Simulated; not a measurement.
**Run report: C, single-point calculation (part 2 of 2)**

The same run, continued: C (slab, 16 atoms in the cell); DFT PBEsol, scalar-relativistic, plane waves, PAW, no spin polarisation; cutoff 420 eV, 12×12×1 k-mesh, Gaussian smearing of 0.05 eV. The structure derives from an entry of the Crystallography Open Database. It belongs to a series of runs on one base structure; here: (0 0 1) slab cut from the bulk.

## Output, continued
```
--- Forces (eV/Å), atoms counted from 1 ---
  atom   1  C      0.00000000     0.00000000     4.25542264
  atom   2  C     -0.00000000    -0.00000000    -4.81826375
  atom   3  C      0.00000000     0.00000000     0.84867780
  atom   4  C     -0.00000000    -0.00000000    -0.39692287
  atom   5  C      0.00000000     0.00000000     0.15690949
  atom   6  C     -0.00000000    -0.00000000    -0.07090866
  atom   7  C     -0.00000000    -0.00000000     0.04184893
  atom   8  C      0.00000000     0.00000000    -0.02731022
  atom   9  C     -0.00000000    -0.00000000     0.02731047
  atom  10  C      0.00000000     0.00000000    -0.04184569
  atom  11  C      0.00000000     0.00000000     0.07090516
  atom  12  C      0.00000000    -0.00000000    -0.15690617
  atom  13  C      0.00000000     0.00000000     0.39691641
  atom  14  C     -0.00000000    -0.00000000    -0.84866027
  atom  15  C      0.00000000     0.00000000     4.81823672
  atom  16  C     -0.00000000    -0.00000000    -4.25542600
  max |Σ_I F_I| component: 1.60e-5 eV/Å
--- Stress (GPa, compression-positive) ---
        0.186793      -0.000000       0.000000
       -0.000000       0.186793       0.000000
        0.000000       0.000000      -2.550916
  P = ⅓ Tr σ = -0.7258 GPa (-7.258 kbar)
--- Band table (eV; the first three rows and the last of 19) ---
  k-point 0: bands = ["-17.4149", "-16.9809", "-16.3857", "-15.5494", "-14.6435", "-13.5469", "-12.3188", "-11.6432", "-8.5562", "-6.9278", "-5.1158", "-3.1284", "-1.1370", "0.9057", "1.3570", "1.3570", "1.7006", "1.7006", "2.1814", "2.1814", "2.6575", "2.6575", "2.7839", "3.2784", "3.2784", "3.8541", "3.8541", "4.6389", "4.6389", "4.6829", "4.6829", "5.3086", "5.5036", "9.7763", "9.7763", "10.2414", "10.4844", "10.4844", "10.6362", "10.9207", "11.2862", "11.4734", "11.4734", "11.8307", "11.8307", "11.8737", "11.9155", "12.6569"]
  k-point 1: bands = ["-17.2419", "-16.8083", "-16.2139", "-15.3792", "-14.4748", "-13.3809", "-12.1564", "-11.4873", "-8.4004", "-6.7818", "-4.9840", "-3.0178", "-1.0621", "0.4892", "0.8346", "0.9352", "0.9791", "1.3333", "1.3485", "1.8161", "1.8587", "2.3462", "2.4583", "2.7305", "2.9741", "3.1060", "3.5662", "3.8272", "3.8874", "4.3582", "4.4026", "5.4275", "5.5424", "9.8221", "10.1805", "10.2359", "10.6084", "10.8765", "10.9024", "11.1159", "11.3350", "11.7113", "11.8593", "11.8667", "12.2319", "12.3261", "12.3284", "12.5926"]
  k-point 2: bands = ["-16.7247", "-16.2925", "-15.7003", "-14.8708", "-13.9710", "-12.8854", "-11.6722", "-11.0215", "-7.9454", "-6.3606", "-4.6150", "-2.7324", "-1.5211", "-1.1699", "-0.9920", "-0.5021", "-0.0700", "0.1367", "0.5051", "0.6321", "0.8907", "0.9946", "1.4539", "1.6000", "2.0348", "2.1811", "2.2396", "2.5379", "2.8604", "3.6660", "3.7125", "5.4298", "5.4407", "9.6063", "9.9290", "10.4101", "11.1328", "11.2673", "11.4987", "11.5818", "11.8966", "11.9569", "12.0064", "12.5808", "12.8573", "12.9323", "13.1746", "13.3032"]
  k-point 18: bands = ["-10.2879", "-9.8873", "-9.8484", "-9.8484", "-9.5014", "-9.2500", "-9.2500", "-7.7550", "-7.5282", "-7.5282", "-6.8694", "-6.6739", "-6.6739", "-6.3864", "-6.3864", "-5.8994", "-5.3862", "-5.3862", "-4.2079", "-4.2079", "-3.5912", "-3.5881", "-3.5881", "-3.2924", "-1.9906", "-1.1996", "-1.1996", "-0.9379", "-0.5340", "-0.5340", "-0.2315", "5.3112", "5.3112", "9.7039", "9.7039", "12.0485", "12.0485", "12.0810", "12.5368", "13.8976", "13.9857", "13.9857", "15.4351", "15.4351", "15.6064", "16.5508", "16.8106", "16.8613"]
```

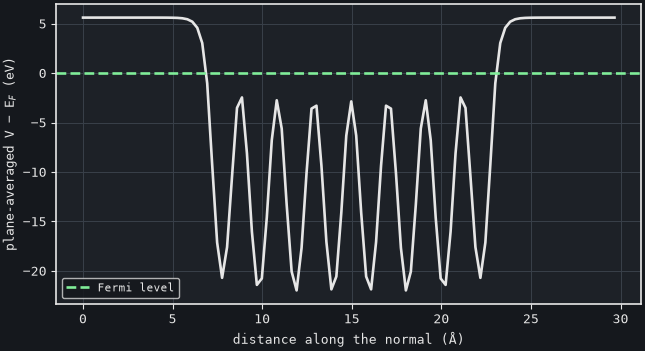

Figure 1. Plane average of the electrostatic potential energy of an electron across the cell, from the Fermi level. The vacuum level lies 5.62 eV above the Fermi level.

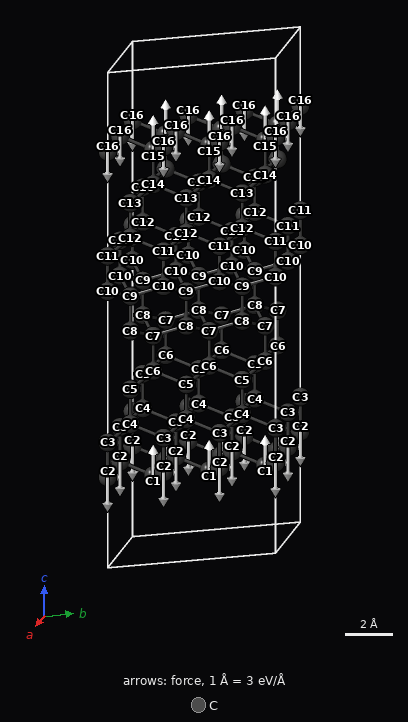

Figure 2. Forces on the atoms as white arrows (ball-and-stick view of the 2 × 3 repeat of the cell, with the vacuum cut short, seen slightly off an axis; atoms are numbered from 1 in the order of the input); the smallest are left out. The largest act on C2, C15 (4.82 eV/Å); C1, C16 (4.26 eV/Å). The geometry is not a stationary point of this energy.

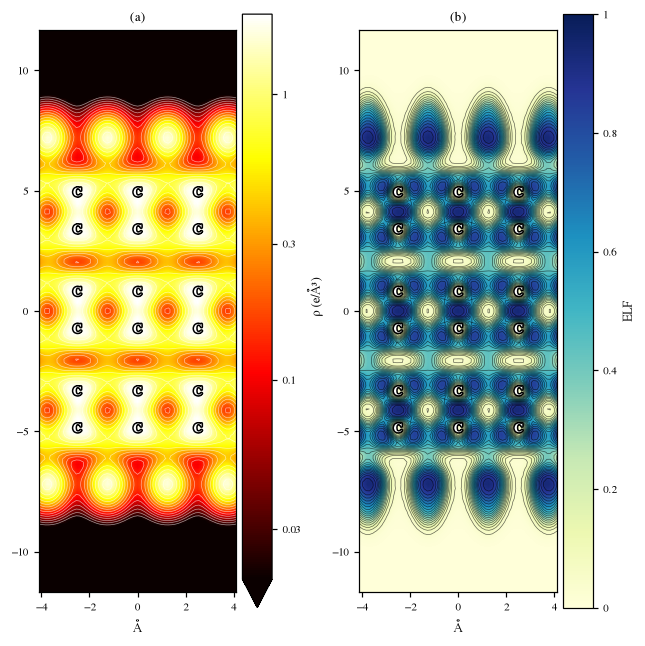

Figure 3. (a) valence electron density; (b) ELF on the (100) plane of the calculation cell, a cut from vacuum to vacuum. The section cuts through C sites. C–C (1.54 Å): the density is about 1.6 e/Å³ at the midpoint; the ELF peaks at about 0.95 between the atoms, which marks localised, shared-pair bonding. The density dies away to nearly zero in the vacuum. Core electrons are frozen (PAW), so the fields are smoothed inside the atomic spheres.

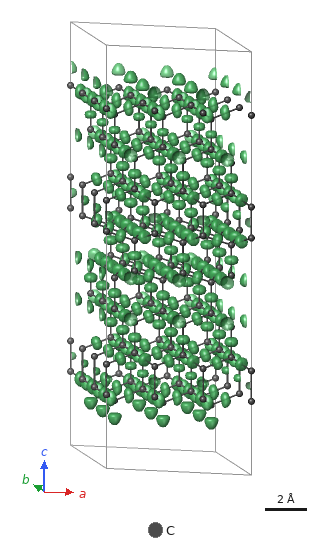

Figure 4. Isosurface of the ELF at 0.85 (green), seen slightly off an axis. Only the valence region is drawn (cores and ρ < 0.01 e/Å³ removed). Sticks mark near contacts. Values along the shortest contacts: C–C (1.54 Å): the ELF peaks at about 0.95 between the atoms, which marks localised, shared-pair bonding.

This output came from the following input.

## Input
```yaml
crystal:
  lattice:
    - [2.5068463377, 0.0, 0.0]
    - [-1.2534231689, 2.1709926118, 0.0]
    - [0.0, 0.0, 29.9393240022]
  atoms:
    - { symbol: C, position: [0.3333333333, 0.6666666667, 0.250506658] }
    - { symbol: C, position: [0.0, 0.0, 0.2677738495] }
    - { symbol: C, position: [0.0, 0.0, 0.3191271052] }
    - { symbol: C, position: [0.6666666667, 0.3333333333, 0.3362900195] }
    - { symbol: C, position: [0.6666666667, 0.3333333333, 0.3876432751] }
    - { symbol: C, position: [0.3333333333, 0.6666666667, 0.4049104666] }
    - { symbol: C, position: [0.3333333333, 0.6666666667, 0.457068086] }
    - { symbol: C, position: [0.6666666667, 0.3333333333, 0.4743407269] }
    - { symbol: C, position: [0.6666666667, 0.3333333333, 0.5256592731] }
    - { symbol: C, position: [0.0, 0.0, 0.542931914] }
    - { symbol: C, position: [0.0, 0.0, 0.5950895334] }
    - { symbol: C, position: [0.6666666667, 0.3333333333, 0.6123567249] }
    - { symbol: C, position: [0.6666666667, 0.3333333333, 0.6637099805] }
    - { symbol: C, position: [0.3333333333, 0.6666666667, 0.6808728948] }
    - { symbol: C, position: [0.3333333333, 0.6666666667, 0.7322261505] }
    - { symbol: C, position: [0.0, 0.0, 0.749493342] }
basis:
  ecutwfc: 420
kpoints:
  mp_grid: { grid: [12, 12, 1] }
hamiltonian:
  xc: pbesol
scf:
  occupations: { method: gaussian, width: 0.05 }
output:
  forces: true
  stress: true
  eigenvalues: true
  write_density: true
  write_potential: true
  elf: true
  volumetric_format: npy
efield:
  axis: 3
  dipole_correction: true
  ramp_width: 0.04
```

Run as:
```bash
dft run input.yaml --threads 2 --pin off --max-ram 5120MiB --backend cpu --events-out ev --progress --plain --runs-dir out
```

## Summary

| quantity | value |
| --- | --- |
| outcome | converged |
| electrons treated | 64 |
| free energy | −3941.3579 eV |
| work function, top face | 5.62 eV |
| work function, bottom face | 5.62 eV |
| Fermi energy | 5.350 eV |
| gap on the k-point mesh | none (metallic) |
| work function (upper face) | 5.62 eV |
| largest force (length of the vector) | 4.818 eV/Å |
| hardware | 2 threads of Intel Xeon @ 2.50GHz (Skylake/Cascade Lake), 32 GiB of memory available, shared host |
| wall time | 13 s (CPU time 26 s) |
| peak memory | 0.52 GiB |

## Notes

Warnings of the run: the exchange-correlation potential is rough where the density is thin.
